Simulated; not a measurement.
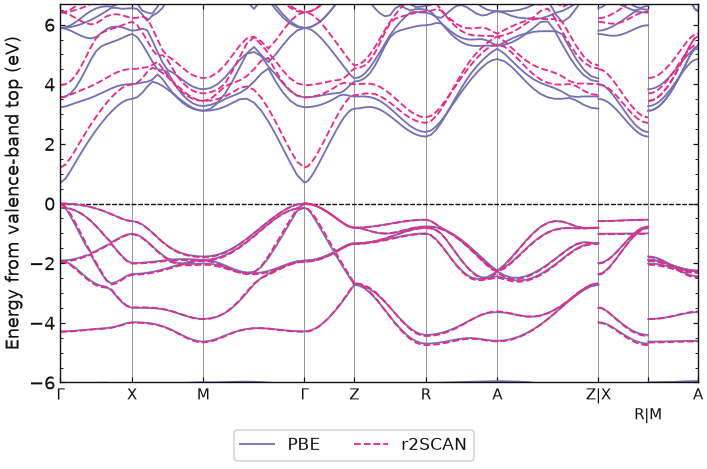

Band structures of ZnCdSe₂, space group P-4m2 (No. 115), 4 atoms in the cell, by two methods on the same cell. Each is counted from its own valence-band top.

Q: How do the methods compare?

A: PBE gives a gap of 0.70 eV along the path and r2SCAN gives a gap of 1.21 eV along the path. Over the top 3 filled bands the two differ by 0.02 eV on average.

Settings. PBE: DFT PBE, scalar-relativistic, plane waves, PAW, no spin polarisation, 8×8×6 k mesh, 420 eV cutoff. r2SCAN: DFT r2SCAN, scalar-relativistic, plane waves, PAW, no spin polarisation, 8×8×6 k mesh, 500 eV cutoff.

Time and hardware: of two timed runs behind this, the shorter took 2 min of wall time and the longer 2.5 min, on one thread of Intel Xeon at 2.7 GHz. Shared hosts; development build.
